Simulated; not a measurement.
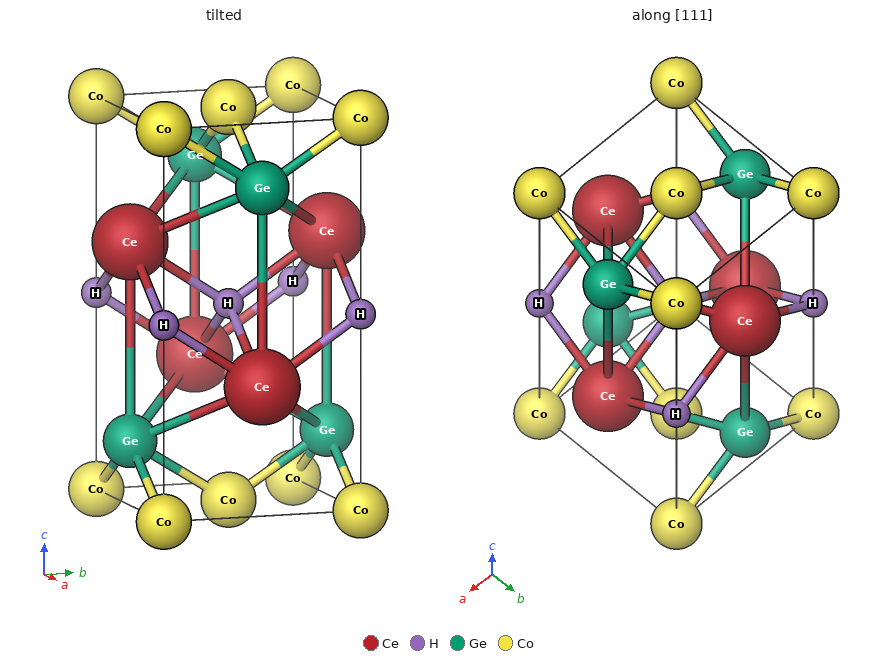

An orthographic ball-and-stick view of the structure, slightly off an axis and along [111]. Thin lines show the conventional unit cell, with boundary atoms drawn in all their periodic places.

The formula is CeCoGeH. The space group is P4/nmm (No. 129); the lattice is primitive tetragonal. Atoms per cell: 8 (2 Ce, 2 Co, 2 Ge, 2 H).

Origin of the cell: a structure as deposited in the Crystallography Open Database. Earlier steps of the study may have refined or changed the cell and positions. An electronic-structure calculation with the program was run on it.

Run time: the run behind this took 9.6 min of wall time on 2 threads of Intel Xeon Platinum 8259CL (Skylake/Cascade Lake). Shared host; development build.
